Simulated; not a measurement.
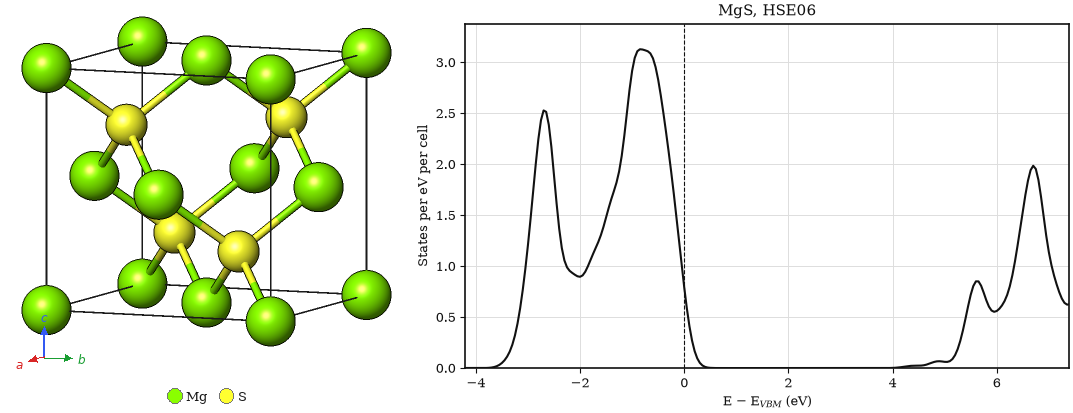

Density of states, beside the structure. Energies are counted from the top of the valence band. The curve is built from the levels of the k mesh with Gaussians 0.4 eV wide, which also blur the band edges.

Structure: MgS, space group F-43m, 2 atoms in the cell, hydrostatic strain +0.9%.

Level of theory: DFT, HSE06, plane waves, PAW, no spin polarisation, 6×6×6 k mesh, 420 eV cutoff.

**Metal or insulator, going by the density of states?**

There is a gap; over the k points computed it is 4.39 eV (direct among those points).

**How wide is the upper valence band?**

The upper group of valence states starts about 3.3 eV under the valence-band top, with a gap beneath it; it holds about 6 electrons a cell.

**Where is the tallest peak of the filled states in the window?**

Within the window shown, the tallest peak of the filled states lies 0.8 eV under the valence-band top, at about 3.1 states per eV and cell.

Time and hardware: the HSE06 single point behind this (2 atoms in its input) took 13 s (wall time) on 4 threads of Arm Neoverse V2. Launch command: `dft run input.yaml --threads 4 --pin off --max-ram 4608MiB --backend cpu --events-out ev --progress --plain --runs-dir out`. The host was shared, and the program was a development build.
